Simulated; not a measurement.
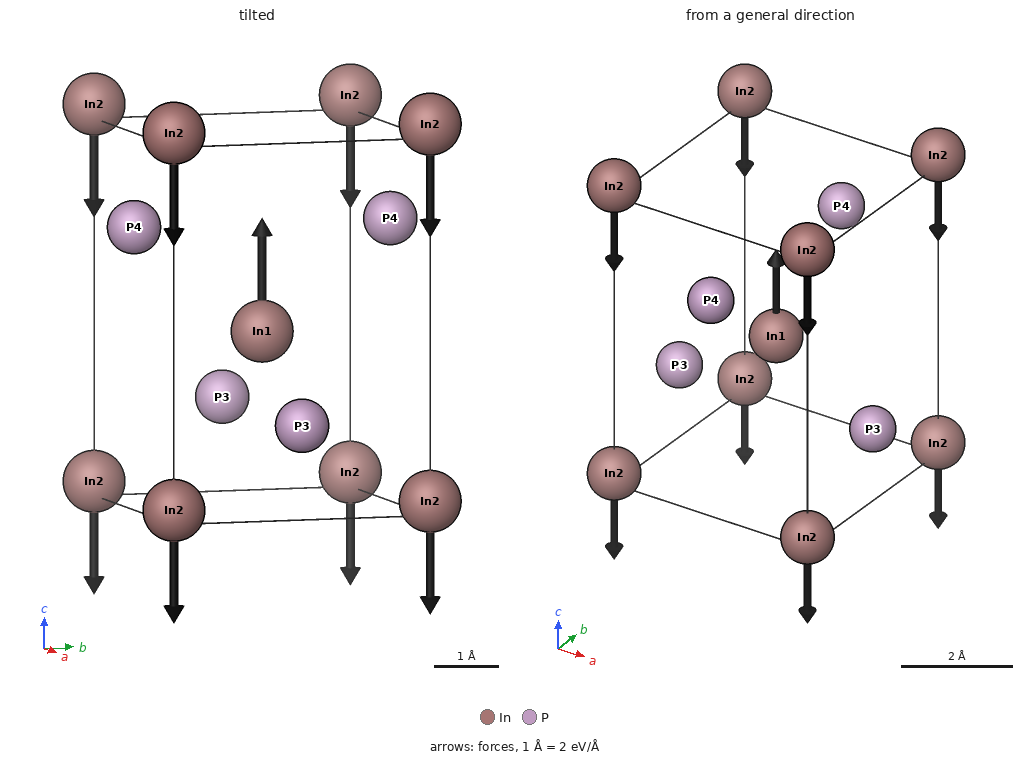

Shown here is a spheres-only view of the crystal, taken slightly off an axis and from a general direction. The wireframe shows the simulation cell. The arrows are the computed forces on the atoms.

System: InP. Method used: unnamed code, DFT PBE, scalar-relativistic, plane waves, PAW. It ran with a plane-wave cutoff of 420 eV, k-points on an 8×8×6 grid, Gaussian smearing of 0.05 eV, no spin polarisation.

> Has this structure been optimised to equilibrium?

No. The atoms still feel forces of up to about 2.7 eV/Å, far above a usual threshold of 0.01 to 0.03 eV/Å.

> Which atom is pushed hardest?

In1 and In2, about 2.7 eV/Å.

Starting structure: a structure as deposited in the Crystallography Open Database. The cell was then strained or its atoms displaced on purpose. A calculation with the program used it as input.

The PBE single point behind this (4 atoms in its input) took 10 s of wall time on 2 threads of Intel Xeon at 2.7 GHz, with a peak memory of 0.44 GiB. The host was shared with other jobs. The program was a development build.
